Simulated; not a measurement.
In15P16 (charge −1): geometry relaxation (part 1 of 3)

In15P16 (defect cell, 31 atoms in the cell, total charge −1), computed with DFT PBE, scalar-relativistic, plane waves, PAW, spin-polarised.

The structure derives from a Materials Project entry. It belongs to a series of runs on one base structure; here: In vacancy (site a), charge -1, atoms relaxed at the host's cell.

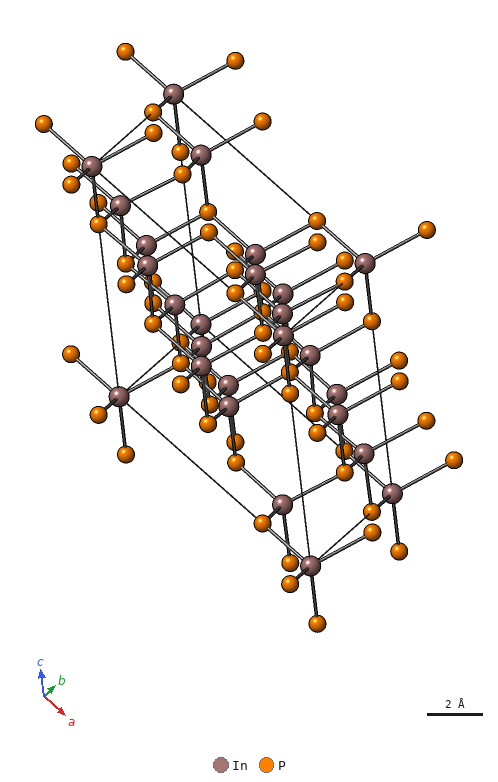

Figure 1. The starting structure (ball-and-stick view of the cell of the calculation, seen slightly off an axis; bonded neighbours outside the cell are drawn too). Near neighbours in the crystal (not all of them lie inside the picture): In has 4 P at 2.57 to 2.61 Å; P has 3 In at 2.57 Å; P has 4 In at 2.59 to 2.61 Å.

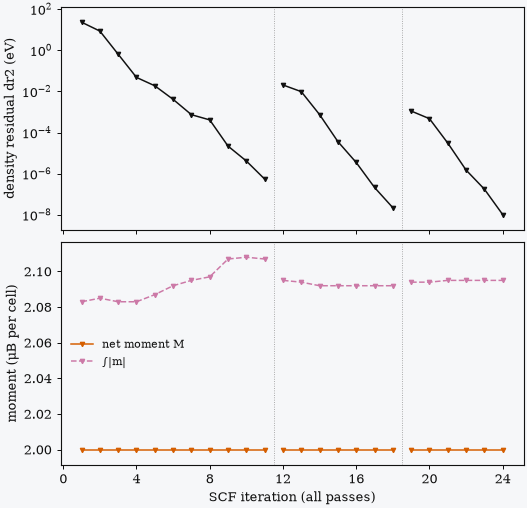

Figure 2. Convergence of the self-consistent field: density residual dr2 and magnetic moment against the SCF iteration. The dotted lines part the SCF passes of the relaxation: geometry steps, rejected trials and re-solves on a re-selected basis. The passes take 11, 7 and 6 iterations. The net moment stays at 2.0 μB per cell.

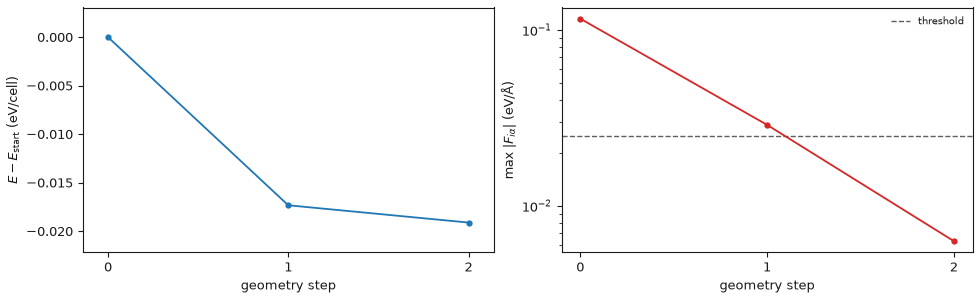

Figure 3. Progress of the relaxation, step by step (the first geometry is step 0 here and step 1 in the log).

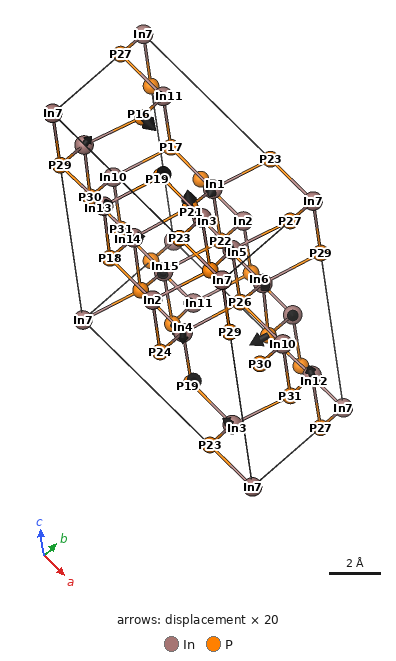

Figure 4. The starting structure with the displacements as black arrows, magnified 20 times (ball-and-stick view of the cell of the calculation, seen slightly off an axis). The largest moves, 0.044 Å, are those of P16, P19, P21 and P28. Largest moves by element: P 0.044 Å, In 0.024 Å. The lattice vectors keep their values. Among the contacts that change: In11–P17 2.587 → 2.597 Å, In11–P16 2.570 → 2.565 Å. After 2 geometry steps the energy has fallen by 19.1 meV per cell of the calculation. Largest force component: 0.12 eV/Å at the start, 0.0063 eV/Å at the end. (Atoms are counted from 1 in the order of the input.)

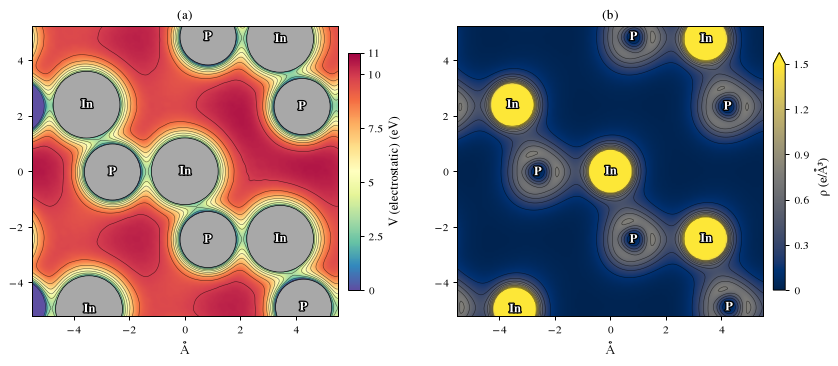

Figure 5. (a) electrostatic potential (local pseudopotential plus Hartree) felt by an electron; (b) valence pseudo-density on the (100) plane of the calculation cell. Grey discs, where drawn, cover atomic cores. The plane passes through In and P nuclei. In–P (2.56 Å): the density is about 0.44 e/Å³ at the midpoint. In–P (2.61 Å): ρ is about 0.41 e/Å³ halfway. Away from the nuclei the density in this plane falls to 0.01 e/Å³ at its lowest. Outside the cores the potential energy rises away from the atoms and is highest about 2.3 Å from the nearest atoms; outside the discs it spans about 10 eV, and its zero is arbitrary. The fields are those of the smooth PAW valence density.

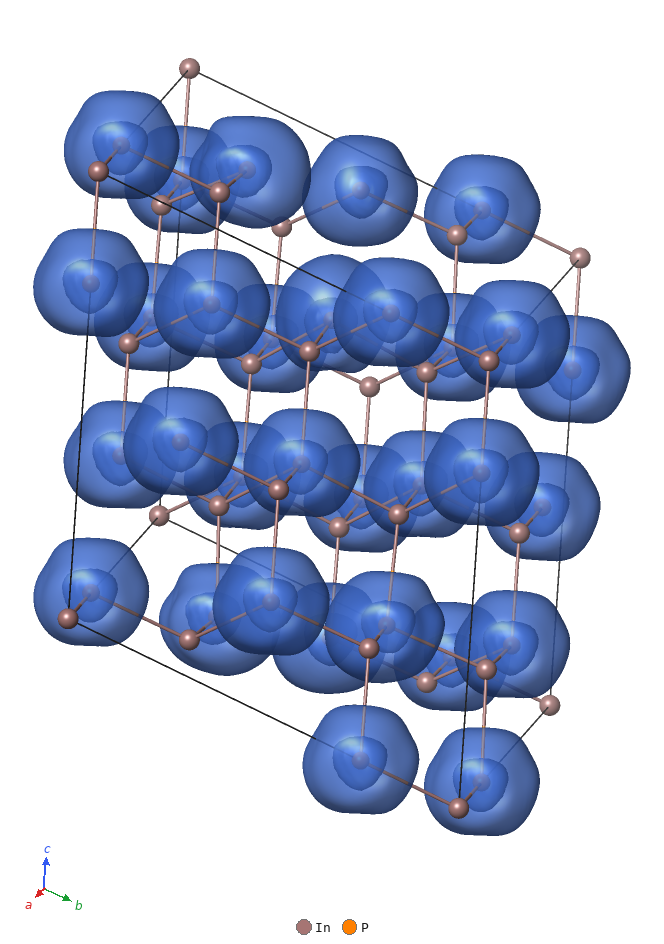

Figure 6. Isosurface of the ELF at 0.65 (blue), seen slightly off an axis. Only the valence region is drawn (cores and ρ < 0.01 e/Å³ removed). Sticks mark near contacts. The outline is the calculation cell. Values along some short contacts: In–P (2.56 Å): the ELF is about 0.55 at the midpoint. In–P (2.61 Å): the ELF is about 0.55 at the midpoint.

The input and output of the run follow.

## The input
```yaml
crystal:
  lattice:
    - [-5.9597880289, 5.9597880289, 5.9597880289]
    - [5.9597880289, -5.9597880289, 5.9597880289]
    - [5.9597880289, 5.9597880289, -5.9597880289]
  atoms:
    - { symbol: In, position: [0.5, 0.7460435631, 0.7515781038] }
    - { symbol: In, position: [0.5, 0.0, 0.5] }
    - { symbol: In, position: [0.7460435631, 0.2515781038, 0.0] }
    - { symbol: In, position: [0.5, 0.2515781038, 0.2460435631] }
    - { symbol: In, position: [0.7460435631, 0.5, 0.7515781038] }
    - { symbol: In, position: [0.7484218962, 0.7484218962, 0.4944654593] }
    - { symbol: In, position: [0.0, 0.0, 0.0] }
    - { symbol: In, position: [0.7484218962, -0.0055345407, 0.2484218962] }
    - { symbol: In, position: [0.0055345407, 0.2539564369, 0.7539564369] }
    - { symbol: In, position: [0.0, 0.5, 0.5] }
    - { symbol: In, position: [0.2515781038, 0.7460435631, 0.0] }
    - { symbol: In, position: [-0.0055345407, 0.7484218962, 0.2484218962] }
    - { symbol: In, position: [0.2539564369, 0.0055345407, 0.7539564369] }
    - { symbol: In, position: [0.2539564369, 0.2539564369, 0.5055345407] }
    - { symbol: In, position: [0.2515781038, 0.5, 0.2460435631] }
    - { symbol: P, position: [0.2599693459, 0.5, 0.0], spin: 0.5 }
    - { symbol: P, position: [0.2509367629, 0.7510602404, 0.7509367629] }
    - { symbol: P, position: [0.2489397596, -0.0001234774, 0.4998765226] }
    - { symbol: P, position: [0.5, 0.2599693459, 0.0], spin: 0.5 }
    - { symbol: P, position: [0.2509367629, 0.2509367629, 0.2510602404] }
    - { symbol: P, position: [0.5, 0.5, 0.7599693459], spin: 0.5 }
    - { symbol: P, position: [0.5, 0.7490632371, 0.5001234774] }
    - { symbol: P, position: [0.7490632371, 0.0001234774, 0.0] }
    - { symbol: P, position: [0.5, 0.0001234774, 0.2490632371] }
    - { symbol: P, position: [0.7510602404, 0.2509367629, 0.7509367629] }
    - { symbol: P, position: [0.7490632371, 0.5, 0.5001234774] }
    - { symbol: P, position: [0.0001234774, 0.7490632371, 0.0] }
    - { symbol: P, position: [0.7400306541, 0.7400306541, 0.2400306541], spin: 0.5 }
    - { symbol: P, position: [-0.0001234774, -0.0001234774, 0.7489397596] }
    - { symbol: P, position: [-0.0001234774, 0.2489397596, 0.4998765226] }
    - { symbol: P, position: [0.0001234774, 0.5, 0.2490632371] }
  host:
    lattice:
      - [0.0, 2.9798940145, 2.9798940145]
      - [2.9798940145, 0.0, 2.9798940145]
      - [2.9798940145, 2.9798940145, 0.0]
    atoms:
      - { symbol: In, position: [0.0, 0.0, 0.0] }
      - { symbol: P, position: [0.25, 0.25, 0.25] }
total_charge: -1
basis:
  ecutwfc: 420
  xc_grid: 2
kpoints:
  mp_grid: { grid: [2, 2, 2], shift: [0.5, 0.5, 0.5] }
hamiltonian:
  xc: pbe
scf:
  occupations: { method: gaussian, width: 0.02 }
output:
  forces: true
  stress: false
  eigenvalues: true
  populations: true
  charged_corrections:
    defect_position: [0.5, 0.5, 0.0]
    epsilon: [[15.0794, 0.0, 0.0], [0.0, 15.0794, 0.0], [0.0, 0.0, 15.0794]]
  write_density: true
  write_potential: true
  elf: true
  volumetric_format: npy
magnetization:
  spin_polarized: true
relax:
  adjacent_minimum: "off"
  f_tol: 0.025
  max_steps: 45
```

Command:
```bash
dft run input.yaml --threads 4 --pin off --max-ram 6144MiB --backend cpu --events-out ev --progress --plain --runs-dir out
```

## What the program printed
```
Engine: dft, aarch64-unknown-linux-gnu
Pseudopotentials: kind: paw
Pseudopotential: In, paw, valence charge 13, recommended cutoff 420 eV (normal), In.paw
Pseudopotential: P, paw, valence charge 5, recommended cutoff 420 eV (normal), P.paw
Functional definition: PBE
  parameter kappa = 0.804
  parameter beta = 0.06672455060314922
  exchange = pbe_x(kappa = kappa, mu = beta*pi^2/3)
  correlation = pbe_c(beta = beta)
Crystal: 31 atoms, lattice volume = 846.745 Å³
Basis set: ecut = 420 eV, 16487 PW (Γ), exchange–correlation on 144×144×144 points (8 copies of the dense FFT grid, shifted against one another)
Bands: 170, of which v1, the nominal top of the filled ones, is band 138 counted from 1 (137 counted from 0)
Symmetry: 24 space group operations
Space group: I-43m (ITA 217), of the structure as read, at distance tolerance 9.5e-5 Å
Magnetic group: BNS 217.78 (UNI 1580), of the structure as read, at distance tolerance 9.5e-5 Å
k-points: 2 of 8 (time reversal used)
Non-local potential: In, projectors of the file, l = 0: 2, l = 1: 2, l = 2: 2, l = 3: 2
Non-local potential: P, projectors of the file, l = 0: 2, l = 1: 2, l = 2: 2
PAW form: soft (Blöchl's): semilocal exchange-correlation on the pseudo side does not see the compensation charge
PAW one-centre angular grid: In, 590 points (default); XC on 64 Gauss nodes
PAW one-centre angular grid: P, 110 points (default); XC on 64 Gauss nodes
Initial density: superposition of atomic densities (chi_scale 0.1, normalization cell)
Starting moments: Σ|m| = 2 μB on 4 of 31 sites
Initial wavefunctions: pseudopotential atomic-orbital guess
Functional: x = pbe(κ = 0.804, μ = 0.2195149727645171), c = pbe(β = 0.06672455060314922)
SCF iter   1: F=—  HF=-96062.673791 eV  |F-HF|=—  |Δ(HF+E_count)|=         —  Δρ=1.90e-2 (↑1.90e-2 ↓1.90e-2)  dr2=2.31e1  dr2_m=4.09e-2  M=2.000 μB ∫|m|=2.083 μB  β_m=0.30  ethr=3.10e-3  ⟨swp⟩=7.0  Hψ=2739  notcnv=0  defer=2
preconditioner: auto → Resta (q_TF=auto, 2.263 Å⁻¹)  ε∞=4.0  [insulator: Δε(μ)=0.194 eV  Ē_g=12.272 eV  σ=0.020 eV  W_gap=0.83  n_scr=176 (ndim 8)  ℏωp=21.2 eV  f_vac=0.000  D(μ)=26.50/eV (n_scr^D=200)  ε∞_Penn≈4.0]
spin=Collinear: Resta preconditioning applied to the charge; magnetization (m = ρ↑ − ρ↓) channel mixes plain (no charge-response kernel on spin).
SCF iter   2: F=—  HF=-96058.021163 eV  |F-HF|=—  |Δ(HF+E_count)|=    4.65e0  Δρ=1.27e-2 (↑1.27e-2 ↓1.27e-2)  dr2=8.54e0  dr2_m=2.46e-2  M=2.000 μB ∫|m|=2.085 μB  β_m=0.30  ethr=3.10e-3  ⟨swp⟩=2.5  Hψ=1117  notcnv=0  defer=104
SCF iter   3: F=—  HF=-96056.044723 eV  |F-HF|=—  |Δ(HF+E_count)|=    1.98e0  Δρ=5.55e-3 (↑5.55e-3 ↓5.38e-3)  dr2=6.39e-1  dr2_m=1.47e-2  M=2.000 μB ∫|m|=2.083 μB  β_m=0.30  ethr=3.10e-3  ⟨swp⟩=4.0  Hψ=1172  notcnv=0  defer=104
SCF iter   4: F=—  HF=-96056.046988 eV  |F-HF|=—  |Δ(HF+E_count)|=   2.27e-3  Δρ=1.50e-3 (↑1.50e-3 ↓1.50e-3)  dr2=4.78e-2  dr2_m=8.57e-3  M=2.000 μB ∫|m|=2.083 μB  β_m=0.30  ethr=2.31e-4  ⟨swp⟩=3.0  Hψ=1360  notcnv=0  defer=104
SCF iter   5: F=—  HF=-96056.066071 eV  |F-HF|=—  |Δ(HF+E_count)|=   1.91e-2  Δρ=1.12e-3 (↑1.12e-3 ↓1.09e-3)  dr2=1.87e-2  dr2_m=5.18e-3  M=2.000 μB ∫|m|=2.087 μB  β_m=0.30  ethr=1.73e-5  ⟨swp⟩=2.0  Hψ=654  notcnv=0  defer=104
SCF iter   6: F=—  HF=-96056.083014 eV  |F-HF|=—  |Δ(HF+E_count)|=   1.69e-2  Δρ=7.53e-4 (↑7.53e-4 ↓7.18e-4)  dr2=4.10e-3  dr2_m=3.20e-3  M=2.000 μB ∫|m|=2.092 μB  β_m=0.30  ethr=6.78e-6  ⟨swp⟩=2.0  Hψ=807  notcnv=0  defer=104
SCF iter   7: F=—  HF=-96056.090386 eV  |F-HF|=—  |Δ(HF+E_count)|=   7.37e-3  Δρ=5.25e-4 (↑5.10e-4 ↓5.25e-4)  dr2=7.37e-4  dr2_m=1.94e-3  M=2.000 μB ∫|m|=2.095 μB  β_m=0.30  ethr=1.49e-6  ⟨swp⟩=3.0  Hψ=1342  notcnv=0  defer=104
Mixer restart at iter 7: flushing history
spin-set hold released at iteration 7 (site moments contracting): the magnetisation degrees of freedom join the quasi-Newton model from the next iteration; the mixer history was flushed
SCF iter   8: F=—  HF=-96056.092382 eV  |F-HF|=—  |Δ(HF+E_count)|=   2.00e-3  Δρ=4.12e-4 (↑3.93e-4 ↓4.12e-4)  dr2=4.11e-4  dr2_m=1.19e-3  M=2.000 μB ∫|m|=2.097 μB  β_m=0.65  ethr=2.67e-7  ⟨swp⟩=2.0  Hψ=829  notcnv=0  defer=104
SCF iter   9: F=—  HF=-96056.095789 eV  |F-HF|=—  |Δ(HF+E_count)|=   3.41e-3  Δρ=4.94e-5 (↑3.34e-5 ↓4.94e-5)  dr2=2.19e-5  dr2_m=1.05e-5  M=2.000 μB ∫|m|=2.107 μB  β_m=0.72  ethr=1.49e-7  ⟨swp⟩=3.2  Hψ=1358  notcnv=0  defer=104
SCF iter  10: F=—  HF=-96056.095849 eV  |F-HF|=—  |Δ(HF+E_count)|=   6.04e-5  Δρ=1.13e-5 (↑1.00e-5 ↓1.13e-5)  dr2=4.13e-6  dr2_m=3.70e-7  M=2.000 μB ∫|m|=2.108 μB  β_m=0.86  ethr=5.66e-9  ⟨swp⟩=21.8  Hψ=7349  notcnv=0
SCF iter  11: F=-96056.095856 eV  HF=-96056.095856 eV  |F-HF|=2.71e-7  |Δ(HF+E_count)|=   6.71e-6  Δρ=3.31e-6 (↑3.31e-6 ↓3.29e-6)  dr2=5.46e-7  dr2_m=2.67e-8  M=2.000 μB ∫|m|=2.107 μB  ethr=1.49e-9  ⟨swp⟩=12.5  Hψ=5000  notcnv=0
SCF 1 converged in 11 iterations: F = -96056.095856 eV  dr2 = 5.46e-7
  greatest PAW one-centre occupation: 0.982 electrons in one spin orbital (limit 2), on the In atom at site 14 (counted from 0), in its partial waves of l = 2
relax step   1: F+E_penalty+E_count = -96056.09585597 eV  Δ(F+E_penalty+E_count) = +0.000e0 eV  max|allowed force component| = 1.162e-1 eV/Å  Δτ_max = 0.0000 Å  (11 SCF iters, dr2 threshold 1.56e-5 eV, accepted)
Initial density: handed on by an earlier stage of this run
Starting moments: Σ|m| = 2 μB on 4 of 31 sites; this step starts from the density that it was given
Initial wavefunctions: those handed on with the density
iter 1 solved again at ethr=7.57e-6 eV; its pass at ethr=3.10e-3 eV (dr2=2.09e-2 eV) is discarded
```

The PBE relaxation behind this (31 atoms in its input) took 2.2 min (wall time) on 4 threads of Arm Neoverse V1, with a peak memory of 2.8 GiB. The machine was shared, so the time is rough. The program was a development build.
